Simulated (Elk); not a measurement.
# Energy of TiS2 along an even scaling of the cell

System: TiS2 (P-3m1, 3 atoms in the cell).
Method: Kohn-Sham DFT of a periodic cell, PBEsol, APW+lo converged, no spin polarisation (Elk 11.2.3 (patched build)).

The 7 runs differ only in the geometry, by an even scaling of the cell at fixed fractional positions. The structure derives from an entry of the Crystallography Open Database.

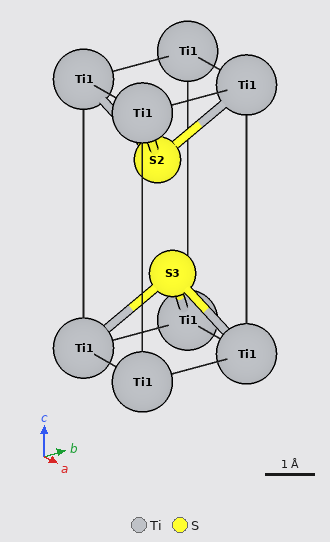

Figure 1. The structure of run 4 (ball-and-stick view of the cell of the calculation, seen slightly off an axis; atoms are numbered from 1 in the order of the input). An atom can appear more than once, as a periodic image.

**Input of run 4**
```
tasks
  0

xctype
  22

rgkmax
  10.0

gmaxvr
  20.0

lmaxapw
  10

lmaxo
  10

nrmtscf
  1.5

nxlo
  2

lorbcnd
  .true.

nempty
  8

epspot
  1e-06

epsengy
  1e-05

maxscl
  120

stype
  3

swidth
  0.001837466

tforce
  .true.

sppath
  './'

avec
  6.44774553722 0.00000000000 0.00000000000
  -3.22387276861 5.58391143235 0.00000000000
  0.00000000000 0.00000000000 10.76199027974

atoms
  2
  'Ti.in'
  1
  0.0000000000 0.0000000000 0.0000000000   0.000 0.000 0.000
  'S.in'
  2
  0.6666666667 0.3333333333 0.7500000000   0.000 0.000 0.000
  0.3333333333 0.6666666667 0.2500000000   0.000 0.000 0.000

ngridk
  9 9 5
```

Command:
```bash
OMP_NUM_THREADS=4 elk
```

Run 6 has the same physical settings and fractional positions; its lattice vectors (Å) are:
```
   3.456900    0.000000    0.000000
  -1.728450    2.993763    0.000000
   0.000000    0.000000    5.769943
```

**Results, with one run withheld**

| run | volume per atom (Å³) | free energy per atom, from the lowest run given (meV) |
| --- | --- | --- |
| 1 | 17.991 | 3.76 |
| 2 | 18.374 | 0.00 |
| 3 | 18.756 | 1.52 |
| 4 | 19.139 | 7.79 |
| 5 | 19.522 | 18.36 |
| 6 | 19.905 | ? |
| 7 | 20.287 | 50.70 |

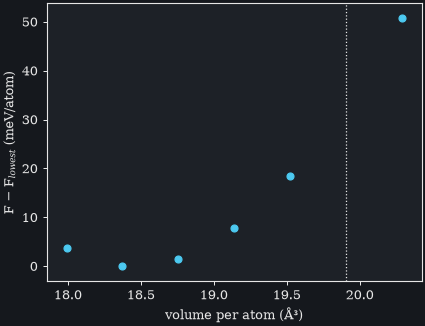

Figure 2. Free energy per atom of the runs given; the dotted line marks run 6.

Estimate the energy of run 6 from the others.

A cubic polynomial in V^(−2/3) (the Birch–Murnaghan form), fitted to the 6 runs given, misses them by under 0.01 meV per atom. With x = V^(−2/3) − 0.14051 Å⁻², it reads F = 4.7484 − 3571.1 x + 6.5801e+05 x² − 22086 x³ (meV per atom). At run 6 it gives 32.81 meV per atom, and the run itself gives 32.79. The fit has its minimum at 18.449 Å³ per atom, where V d²F/dV² gives 104 GPa. Cell shape and fractional positions are held, so this is the stiffness under even scaling; the relaxed bulk modulus wasn't computed and can be far lower in a crystal of layers, chains or molecules like this one.

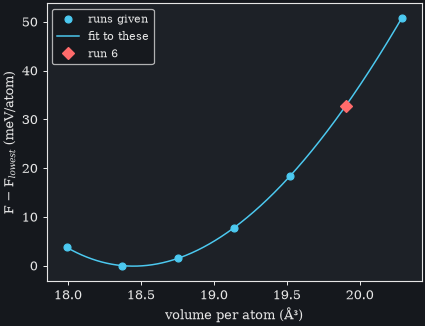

Figure 3. The fit and the withheld run.

**End of the output (run 6)**
```
[...]
  species : 2 (S)
   atom 1                    :    14.03397174     (  0.1906360410E-03)
   atom 2                    :    14.03397174     (  0.1906360410E-03)
 total in muffin-tins        :    47.99224784
 total calculated charge     :    53.99961918
 total charge                :    54.00000000
 error                       :   0.3808245970E-03

┌──────────────────────────────┐
│ Self-consistent loop stopped │
└──────────────────────────────┘

Warning : core states of species 2 leak from the muffin-tin :   0.1906360410E-03

Wrote STATE.OUT

Warning : forces can be off the total's slope at a low rgkmax or by a GGA

Forces :
 species :    1 (Ti)
  atom :    1
   Hellmann-Feynman          :    -0.00000000    0.00000000    0.00000000
   IBS                       :     0.00000000    0.00000000    0.00000000
   total force               :     0.00000000    0.00000000    0.00000000
   total magnitude           :     0.00000000
 species :    2 (S)
  atom :    1
   Hellmann-Feynman          :     0.00000000    0.00000000   -0.30120364
   IBS                       :    -0.00000000    0.00000000    0.31432583
   total force               :     0.00000000    0.00000000    0.01312220
   total magnitude           :     0.01312220
  atom :    2
   Hellmann-Feynman          :     0.00000000    0.00000000    0.30120364
   IBS                       :    -0.00000000   -0.00000000   -0.31432583
   total force               :    -0.00000000   -0.00000000   -0.01312220
   total magnitude           :     0.01312220
```

Warnings of the run: core states of species 2 leak from the muffin-tin; forces can be off the total's slope: 2 to 8 per cent in diamond at rgkmax 7 and under, 4e-4 Ha/bohr in iron by PBE: check them with a larger rgkmax.

Run times: 7 timed runs behind this (PBEsol equation of state; inputs of 3 atoms) took 4.8 to 6.8 min of wall time each (median 6 min), on 4 threads of Intel Xeon at 2.5 GHz (Skylake/Cascade Lake). The hosts were shared with other jobs, which can slow a run.
